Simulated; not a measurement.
Structure data:

Space group P6_3/mmc (No. 194). a = 3.831 Å, b = 3.831 Å, c = 5.826 Å, α = 90.00°, β = 90.00°, γ = 120.00°
```
atom  site  symmetry       x       y       z
  Si    4f       3m.  0.3333  0.6667  0.0630
```

### Summarise the structure in words.

The element is silicon. It is primitive hexagonal, space group P6_3/mmc (No. 194). The cell holds four atoms. Si is linked to four Si in a distorted tetrahedral arrangement at 2.18 to 2.33 Å. The bonds build a three-dimensional framework.

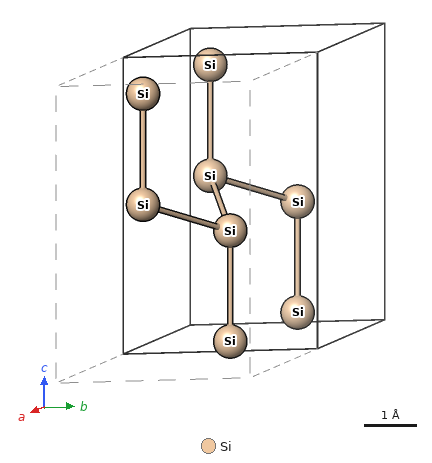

Ball-and-stick representation of a periodic structure, projected slightly off an axis. A 2×1×1 array of cells is drawn; the conventional unit cell has the solid edges. Colours: silicon light orange.

The model was built from a structure listed in the Materials Project. The cell was then strained or its atoms displaced on purpose. The program was used for an electronic-structure calculation on it.

At this level of theory the run's own cell isn't at rest (compressed, at 11 GPa and force components up to 1.5 eV/Å), so its distances can differ from those at equilibrium, the more so the softer the solid.

Time and hardware: the r2SCAN single point behind this (4 atoms in its input) took 8.8 s (wall time) on one thread of Intel Xeon at 2.7 GHz, with a peak memory of 0.55 GiB. Command: `dft run input.yaml --threads 1 --pin off --max-ram 2560MiB --backend cpu --events-out ev --progress --plain --runs-dir out`. The host was shared, and the program was a development build.
